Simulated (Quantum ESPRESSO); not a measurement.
# CsAuBr₃: 7 runs along one coordinate

System: CsAuBr₃ (10 atoms in the cell).
Method: Kohn-Sham DFT of a periodic cell, PBEsol, GBRV 1.5 PBEsol, no spin polarisation (Quantum ESPRESSO 7.5).

The 7 runs differ only in the geometry, by an even scaling of the cell at fixed fractional positions. The structure derives from an entry of the Crystallography Open Database.

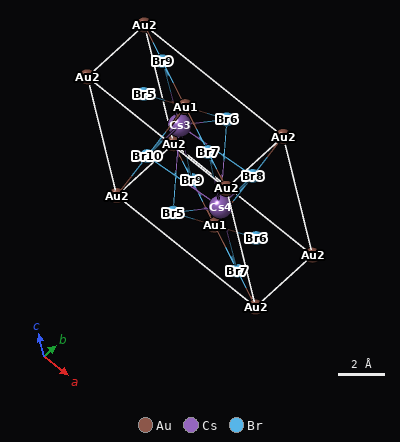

Figure 1. The structure of run 4 (ball-and-stick view of the cell of the calculation, seen slightly off an axis; atoms are numbered from 1 in the order of the input). An atom can appear more than once, as a periodic image.

## Input of run 4
```
&CONTROL
  calculation = 'scf'
  prefix = 'pwscf'
  outdir = './tmp'
  pseudo_dir = './pseudo'
  tstress = .true.
  disk_io = 'nowf'
/
&SYSTEM
  ibrav = 0
  nat = 10
  ntyp = 3
  ecutwfc = 45
  ecutrho = 360
  nbnd = 54
  occupations = 'smearing'
  smearing = 'fd'
  degauss = 0.00367493
/
&ELECTRONS
  conv_thr = 2d-09
  electron_maxstep = 120
  mixing_beta = 0.5
/
ATOMIC_SPECIES
Au   196.9666 au_pbesol_v1.uspp.F.UPF
Cs   132.9055 cs_pbesol_v1.uspp.F.UPF
Br    79.9040 br_pbesol_v1.4.uspp.F.UPF
CELL_PARAMETERS angstrom
  -3.8796000000    3.8796000000    5.6539500000
   3.8796000000   -3.8796000000    5.6539500000
   3.8796000000    3.8796000000   -5.6539500000
ATOMIC_POSITIONS crystal
Au     0.5000000000    0.5000000000    0.0000000000
Au     0.0000000000    0.0000000000    0.0000000000
Cs     0.2500000000    0.7500000000    0.5000000000
Cs     0.7500000000    0.2500000000    0.5000000000
Br     0.2878000000    0.2878000000    0.0000000000
Br     0.7122000000    0.7122000000    0.0000000000
Br     0.7780000000    0.2220000000    0.0000000000
Br     0.7780000000    0.7780000000    0.5560000000
Br     0.2220000000    0.7780000000    0.0000000000
Br     0.2220000000    0.2220000000    0.4440000000
K_POINTS automatic
4 4 4 0 0 0
```

Command:
```bash
OMP_NUM_THREADS=1 mpirun -n 2 pw.x -nk 2 -in pw.in > pw.out
```

Lattice vectors (Å) and fractional positions of run 4:
```
  -3.879600    3.879600    5.653950
   3.879600   -3.879600    5.653950
   3.879600    3.879600   -5.653950
Au  0.500000  0.500000  0.000000
Au  0.000000  0.000000  0.000000
Cs  0.250000  0.750000  0.500000
Cs  0.750000  0.250000  0.500000
Br  0.287800  0.287800  0.000000
Br  0.712200  0.712200  0.000000
Br  0.778000  0.222000  0.000000
Br  0.778000  0.778000  0.556000
Br  0.222000  0.778000 -0.000000
Br  0.222000  0.222000  0.444000
```

Run 3 differs from it as follows:
```diff
-  -3.8796000000    3.8796000000    5.6539500000
-   3.8796000000   -3.8796000000    5.6539500000
-   3.8796000000    3.8796000000   -5.6539500000
+  -3.8535616316    3.8535616316    5.6160028835
+   3.8535616316   -3.8535616316    5.6160028835
+   3.8535616316    3.8535616316   -5.6160028835
```

## Results, with one run withheld

| run | volume per atom (Å³) | free energy per atom, from the lowest run given (meV) | pressure (GPa) | gap on the mesh (eV) |
| --- | --- | --- | --- | --- |
| 1 | 31.997 | 23.36 | 3.10 | 0.96 |
| 2 | 32.678 | 12.19 | 2.14 | 0.94 |
| 3 | 33.359 | ? | ? | ? |
| 4 | 34.040 | 0.92 | 0.54 | 0.89 |
| 5 | 34.721 | 0.00 | −0.12 | 0.87 |
| 6 | 35.401 | 1.74 | −0.71 | 0.85 |
| 7 | 36.082 | 5.82 | −1.23 | 0.83 |

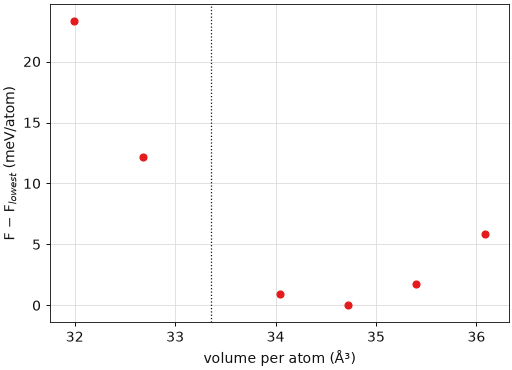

Figure 2. Free energy per atom of the runs given; the dotted line marks run 3.

Fit the runs given and predict run 3.

A cubic polynomial in V^(−2/3) (the Birch–Murnaghan form), fitted to the 6 runs given, misses them by at most 0.01 meV per atom. With x = V^(−2/3) − 0.09509 Å⁻², it reads F = 0.71692 + 1649.1 x + 9.0502e+05 x² + 5.802e+06 x³ (meV per atom). At run 3 it gives 4.86 meV per atom, and the run itself gives 4.86. The slope of the fit gives a pressure −dF/dV of 1.31 GPa there, and the run prints 1.29 GPa. The fit has its minimum at 34.604 Å³ per atom, where V d²F/dV² gives 32.4 GPa. Cell shape and fractional positions are held, so this is the stiffness under even scaling; the relaxed bulk modulus wasn't computed. The gap on the mesh goes, without turning, from 0.96 eV in run 1 to 0.83 eV in run 7; run 3 has 0.91 eV. These are gaps of this functional on this mesh, which can miss the band edges; they aren't the measured gap.

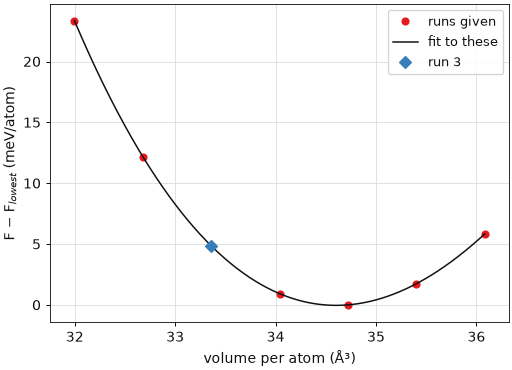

Figure 3. The fit and the withheld run.

## Some lines of the output (run 3)
```
[...]
     total energy              =    -598.91592528 Ry
     total energy              =    -598.98749886 Ry
     total energy              =    -599.00002487 Ry
     total energy              =    -599.00121598 Ry
     total energy              =    -599.00143256 Ry
     total energy              =    -599.00148472 Ry
     total energy              =    -599.00148718 Ry
     total energy              =    -599.00148828 Ry
     total energy              =    -599.00148841 Ry
     the Fermi energy is     4.3195 ev
!    total energy              =    -599.00148842 Ry
     The total energy is F=E-TS. E is the sum of the following terms:
     Computing stress (Cartesian axis) and pressure
          total   stress  (Ry/bohr**3)                   (kbar)     P=       12.93
```

Notes: Spin–orbit coupling is left out, which matters for Au.

Timing: 7 timed runs behind this (PBEsol single point; inputs of 10 atoms) needed 3.7 to 4.2 min of wall time each (median 4 min), on 2 MPI ranks of Intel Xeon Platinum 8488C (Sapphire Rapids). The hosts were shared with other jobs.
